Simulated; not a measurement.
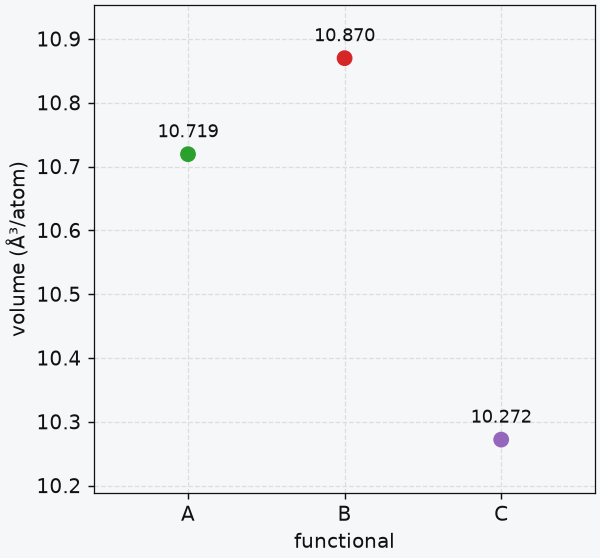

The picture above shows the volume by functional for IrO₂, space group P4_2/mnm (No. 136). The labels are replaced by letters. In alphabetical order the cases are: LDA; PBE; PBE+D3(BJ).

The cell holds 6 atoms.

How it was computed, with an electronic-structure code: volume and cell lengths of one structure relaxed by several density functionals; plane waves with PAW datasets, Γ-centred k mesh. All runs: no spin polarisation.

| setting | value |
| --- | --- |
| occupations | Gaussian |
| smearing width | 0.1 eV |

The space group named is that of the starting cell.

Q: Which letter stands for which functional?

A: A: PBE+D3(BJ) (10.7 Å³/atom); B: PBE (10.9 Å³/atom); C: LDA (10.3 Å³/atom).

Limits of the calculation: no spin polarisation, a magnetic state may lie lower.

Timing: 3 of the runs behind this (inputs of 6 atoms) took 27 to 41 s of wall time each, on 2 to 4 threads of Intel Xeon Platinum 8259CL (Skylake/Cascade Lake) or Intel Xeon Platinum 8488C (Sapphire Rapids). The hosts were shared, and the program was a development build.
